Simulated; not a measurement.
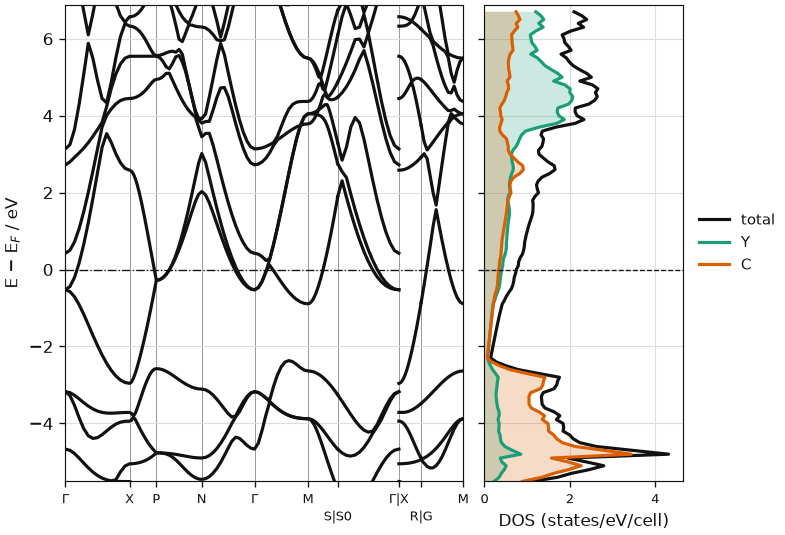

What does this figure show?

Band structure and density of states of YC$_{2}$, space group I4/mmm, 3 atoms in the cell. Computed with an electronic-structure code: DFT PBEsol, scalar-relativistic, plane waves, PAW, no spin polarisation, 16×16×16 k mesh, 420 eV cutoff, Gaussian smearing of 0.1 eV. Energies are counted from the Fermi level. The partial curves are projected on Löwdin-orthogonalised atomic shells.

A metal: 2 bands cross the Fermi level along this path. Bands cross the Fermi level on Γ–X, X–P, P–N, N–Γ, Γ–M, M–S, S0–Γ and G–M, and not on X–R. At M the nearest levels lie 0.89 eV below and 3.79 eV above the Fermi level. The density of states at the Fermi level is about 0.75 per eV and cell (mean within 0.25 eV), or 0.25 per atom.

Timing: a run of the PBEsol single point behind this (3 atoms in its input) took 50 s on one thread of Arm Neoverse V2, with a peak memory of 0.64 GiB. The host was shared, and the program was a development build.
